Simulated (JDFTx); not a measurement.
# Geometry relaxation of AlP (part 2 of 2)

Continued. System: AlP (2 atoms in the cell). Method: Kohn-Sham DFT of a periodic cell, PBE with D2, PseudoDojo-SR-PBE-0.5-standard, no spin polarisation (JDFTx 1.7.0 (patched build)); cutoff 598.65 eV, 8×8×8 k-mesh, fermi-dirac of 0.05 eV. The structure derives from an entry of the Crystallography Open Database.

Geometry of the input (Å; fractional positions):
```
0.0000  2.7255  2.7255
2.7255  0.0000  2.7255
2.7255  2.7255  0.0000
P  0.7500  0.7500  0.7500
Al 0.0000  0.0000  0.0000
```

What the program printed, continued
```
-------------------------------------
     Etot =       -8.7614283574103027
       TS =        0.0000000001454547
-------------------------------------
        F =       -8.7614283575557579

LatticeMinimize: Iter:   1  F: -8.761428357555758  |grad|_K:  1.068e-03  alpha:  3.000e+00  linmin: -1.000e+00

#--- Lowdin population analysis ---
# oxidation-state P -0.332
# oxidation-state Al +0.391

-------- Electronic minimization -----------
Will mix electronic density at each iteration.
	FillingsUpdate:  mu: +0.216130948  nElectrons: 8.000000
	FillingsUpdate:  mu: +0.217681143  nElectrons: 8.000000
SCF: Cycle:  0   F: -8.761438118836796   dF: -1.030e-05   |Residual|: 3.092e-04   |deigs|: 6.563e-05
	FillingsUpdate:  mu: +0.217674420  nElectrons: 8.000000
SCF: Cycle:  1   F: -8.761438162363799   dF: -4.353e-08   |Residual|: 1.756e-04   |deigs|: 2.520e-05
	FillingsUpdate:  mu: +0.217660729  nElectrons: 8.000000
SCF: Cycle:  2   F: -8.761438220891653   dF: -5.853e-08   |Residual|: 5.163e-05   |deigs|: 3.400e-05
	FillingsUpdate:  mu: +0.217656023  nElectrons: 8.000000
SCF: Cycle:  3   F: -8.761438222433556   dF: -1.542e-09   |Residual|: 4.366e-05   |deigs|: 1.691e-05
	FillingsUpdate:  mu: +0.217654178  nElectrons: 8.000000
SCF: Cycle:  4   F: -8.761438224412075   dF: -1.979e-09   |Residual|: 8.595e-06   |deigs|: 1.197e-05
	FillingsUpdate:  mu: +0.217653745  nElectrons: 8.000000
SCF: Cycle:  5   F: -8.761438224581070   dF: -1.690e-10   |Residual|: 2.465e-06   |deigs|: 9.584e-06
	FillingsUpdate:  mu: +0.217653515  nElectrons: 8.000000
SCF: Cycle:  6   F: -8.761438224616604   dF: -3.553e-11   |Residual|: 5.400e-07   |deigs|: 9.498e-06
SCF: Converged (|Delta E|<1.000000e-09 for 2 iters).

Setting wave functions to eigenvectors of Hamiltonian
# Lattice vectors:
R =
[            0      5.14044      5.14044  ]
[      5.14044            0      5.14044  ]
[      5.14044      5.14044            0  ]
unit cell volume = 271.663

# Strain tensor in Cartesian coordinates:
[  -0.00194385            0            0  ]
[            0  -0.00194385            0  ]
[            0            0  -0.00194385  ]

# Stress tensor in Cartesian coordinates [Eh/a0^3]:
[   3.5343e-07            0            0  ]
[            0   3.5343e-07            0  ]
[            0            0   3.5343e-07  ]

# Ionic positions in cartesian coordinates:
ion P   7.710655291464618   7.710655291464618   7.710655291464618 1
ion Al  -0.000000000024952  -0.000000000024952  -0.000000000024952 1

# Forces in Cartesian coordinates:
force P  -0.000000000000000   0.000000000000000  -0.000000000000000 1
force Al  -0.000000000000000  -0.000000000000000   0.000000000000000 1

# Energy components:
   Eewald =       -8.7513665903654321
       EH =        0.9149560890106317
     Eloc =       -3.1139936841746416
      Enl =        1.4107375166767930
     EvdW =       -0.0170104210240354
      Exc =       -3.1564012785222322
 Exc_core =        0.5438132598154857
       KE =        3.4078268841258277
-------------------------------------
     Etot =       -8.7614382244576028
       TS =        0.0000000001590018
-------------------------------------
        F =       -8.7614382246166045

LatticeMinimize: Iter:   2  F: -8.761438224616604  |grad|_K:  2.563e-05  alpha:  1.000e+00  linmin: -1.000e+00

#--- Lowdin population analysis ---
# oxidation-state P -0.332
# oxidation-state Al +0.392

-------- Electronic minimization -----------
Will mix electronic density at each iteration.
	FillingsUpdate:  mu: +0.217653515  nElectrons: 8.000000
	FillingsUpdate:  mu: +0.217689868  nElectrons: 8.000000
SCF: Cycle:  0   F: -8.761438225982843   dF: -1.423e-09   |Residual|: 3.896e-06   |deigs|: 8.108e-06
	FillingsUpdate:  mu: +0.217689673  nElectrons: 8.000000
SCF: Cycle:  1   F: -8.761438230290732   dF: -4.308e-09   |Residual|: 5.797e-06   |deigs|: 2.126e-05
	FillingsUpdate:  mu: +0.217689702  nElectrons: 8.000000
SCF: Cycle:  2   F: -8.761438230289013   dF: +1.720e-12   |Residual|: 6.812e-06   |deigs|: 1.236e-05
	FillingsUpdate:  mu: +0.217689357  nElectrons: 8.000000
SCF: Cycle:  3   F: -8.761438230335450   dF: -4.644e-11   |Residual|: 1.193e-06   |deigs|: 3.413e-05
	FillingsUpdate:  mu: +0.217689318  nElectrons: 8.000000
SCF: Cycle:  4   F: -8.761438230336129   dF: -6.786e-13   |Residual|: 9.852e-07   |deigs|: 2.074e-05
SCF: Converged (|Delta E|<1.000000e-09 for 2 iters).

Setting wave functions to eigenvectors of Hamiltonian
# Lattice vectors:
R =
[            0      5.14024      5.14024  ]
[      5.14024            0      5.14024  ]
[      5.14024      5.14024            0  ]
unit cell volume = 271.632

# Strain tensor in Cartesian coordinates:
[  -0.00198133            0            0  ]
[            0  -0.00198133            0  ]
[            0            0  -0.00198133  ]

# Stress tensor in Cartesian coordinates [Eh/a0^3]:
[  1.24116e-08            0            0  ]
[            0  1.24116e-08            0  ]
[            0            0  1.24116e-08  ]

# Ionic positions in cartesian coordinates:
ion P   7.710365758606345   7.710365758606345   7.710365758606345 1
ion Al  -0.000000000024951  -0.000000000024951  -0.000000000024951 1

# Forces in Cartesian coordinates:
force P  -0.000000000000000   0.000000000000000   0.000000000000000 1
force Al  -0.000000000000000   0.000000000000000  -0.000000000000000 1

# Energy components:
   Eewald =       -8.7516952139692687
       EH =        0.9148789470932973
     Eloc =       -3.1136959349374242
      Enl =        1.4107761480360943
     EvdW =       -0.0170137820654768
      Exc =       -3.1564588410896839
 Exc_core =        0.5438132612895049
       KE =        3.4079571854661701
-------------------------------------
     Etot =       -8.7614382301767879
       TS =        0.0000000001593416
-------------------------------------
        F =       -8.7614382303361289

LatticeMinimize: Iter:   3  F: -8.761438230336129  |grad|_K:  8.999e-07  alpha:  1.000e+00  linmin: -1.000e+00

#--- Lowdin population analysis ---
# oxidation-state P -0.332
# oxidation-state Al +0.392

-------- Electronic minimization -----------
Will mix electronic density at each iteration.
	FillingsUpdate:  mu: +0.217689318  nElectrons: 8.000000
	FillingsUpdate:  mu: +0.217690347  nElectrons: 8.000000
SCF: Cycle:  0   F: -8.761438230341454   dF: -1.258e-12   |Residual|: 4.254e-07   |deigs|: 1.146e-05
	FillingsUpdate:  mu: +0.217690372  nElectrons: 8.000000
SCF: Cycle:  1   F: -8.761438230348153   dF: -6.699e-12   |Residual|: 5.564e-07   |deigs|: 1.953e-05
SCF: Converged (|Delta E|<1.000000e-09 for 2 iters).

Setting wave functions to eigenvectors of Hamiltonian
# Lattice vectors:
R =
[            0      5.14024      5.14024  ]
[      5.14024            0      5.14024  ]
[      5.14024      5.14024            0  ]
unit cell volume = 271.631

# Strain tensor in Cartesian coordinates:
[   -0.0019826            0            0  ]
[            0   -0.0019826            0  ]
[            0            0   -0.0019826  ]

# Stress tensor in Cartesian coordinates [Eh/a0^3]:
[  7.62447e-09            0            0  ]
[            0  7.62447e-09            0  ]
[            0            0  7.62447e-09  ]

# Ionic positions in cartesian coordinates:
ion P   7.710355916629299   7.710355916629299   7.710355916629299 1
ion Al  -0.000000000024951  -0.000000000024951  -0.000000000024951 1

# Forces in Cartesian coordinates:
force P   0.000000000000000   0.000000000000000  -0.000000000000000 1
force Al   0.000000000000000   0.000000000000000  -0.000000000000000 1

# Energy components:
   Eewald =       -8.7517063851764192
       EH =        0.9148782476438241
     Eloc =       -3.1136897411575193
      Enl =        1.4107781663614680
     EvdW =       -0.0170138963256331
      Exc =       -3.1564613534043473
 Exc_core =        0.5438132613395826
       KE =        3.4079634705302340
-------------------------------------
     Etot =       -8.7614382301888103
       TS =        0.0000000001593422
-------------------------------------
        F =       -8.7614382303481531

LatticeMinimize: Iter:   4  F: -8.761438230348153  |grad|_K:  5.528e-07  alpha:  1.000e+00  linmin: -1.000e+00
LatticeMinimize: Converged (|Delta F|<1.000000e-06 for 2 iters).

#--- Lowdin population analysis ---
# oxidation-state P -0.332
# oxidation-state Al +0.392

Dumping 'run.eigStats' ...
	eMin: -0.236483 at state 0 ( [ +0.000000 +0.000000 +0.000000 ] spin 0 )
	HOMO: +0.188768 at state 0 ( [ +0.000000 +0.000000 +0.000000 ] spin 0 )
	mu  : +0.217690
	LUMO: +0.245884 at state 20 ( [ +0.000000 +0.500000 +0.500000 ] spin 0 )
	eMax: +0.635699 at state 20 ( [ +0.000000 +0.500000 +0.500000 ] spin 0 )
	HOMO-LUMO gap: +0.057117
	Optical gap  : +0.124095 at state 0 ( [ +0.000000 +0.000000 +0.000000 ] spin 0 )
Done!
```

Trajectory as extended XYZ (Å, eV, eV/Å), 5 frames, from step=0 to step=4
```
2
Lattice="0.0000 2.7255 2.7255 2.7255 0.0000 2.7255 2.7255 2.7255 0.0000" Properties=species:S:1:pos:R:3:forces:R:3 step=0 energy=-238.41049
P     4.0883    4.0883    4.0883    0.0000   0.0000   0.0000
Al    0.0000    0.0000    0.0000    0.0000   0.0000   0.0000
2
Lattice="0.0000 2.7246 2.7246 2.7246 0.0000 2.7246 2.7246 2.7246 0.0000" Properties=species:S:1:pos:R:3:forces:R:3 step=1 energy=-238.41061
P     4.0868    4.0868    4.0868    0.0000   0.0000   0.0000
Al    0.0000    0.0000    0.0000    0.0000   0.0000   0.0000
2
Lattice="0.0000 2.7202 2.7202 2.7202 0.0000 2.7202 2.7202 2.7202 0.0000" Properties=species:S:1:pos:R:3:forces:R:3 step=2 energy=-238.41088
P     4.0803    4.0803    4.0803    0.0000   0.0000   0.0000
Al    0.0000    0.0000    0.0000    0.0000   0.0000   0.0000
2
Lattice="0.0000 2.7201 2.7201 2.7201 0.0000 2.7201 2.7201 2.7201 0.0000" Properties=species:S:1:pos:R:3:forces:R:3 step=3 energy=-238.41088
P     4.0801    4.0801    4.0801    0.0000   0.0000   0.0000
Al    0.0000    0.0000    0.0000    0.0000   0.0000   0.0000
2
Lattice="0.0000 2.7201 2.7201 2.7201 0.0000 2.7201 2.7201 2.7201 0.0000" Properties=species:S:1:pos:R:3:forces:R:3 step=4 energy=-238.41088
P     4.0801    4.0801    4.0801    0.0000   0.0000   0.0000
Al    0.0000    0.0000    0.0000    0.0000   0.0000   0.0000
```

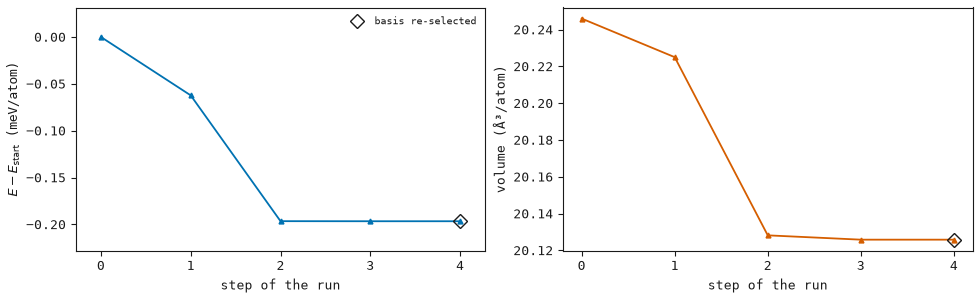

**Figure 1.** Progress of the relaxation, step by step (steps are counted from 0). The energy falls by 0.2 meV per atom in 3 geometry steps. All forces vanish by symmetry, so only the cell relaxes. The atoms keep their places relative to the cell (all moves are under 0.005 Å). The volume changes by −0.6 %, with a = b = c 5.451 → 5.440 Å (−0.2 %). Distances before and after: P1–Al2 2.360 → 2.356 Å. The space group stays F-43m (No. 216). (Atoms are counted from 1 in the order of the input.)

Results in brief

```tsv
quantity	value
outcome	converged
space group (tolerance 0.01 Å)	F-43m (216)
electrons treated	8
free energy	−238.4109 eV
gap on the k-point mesh	1.55 eV
pressure	0.00 GPa
final volume	40.25 Å³
largest force (length of the vector) at the end	under 0.001 eV/Å
final cell	a = 3.847 Å, b = 3.847 Å, c = 3.847 Å, α = 60.00°, β = 60.00°, γ = 60.00°
hardware	1 thread of Intel Xeon (Sapphire Rapids), 16 GiB of memory available, shared host
```
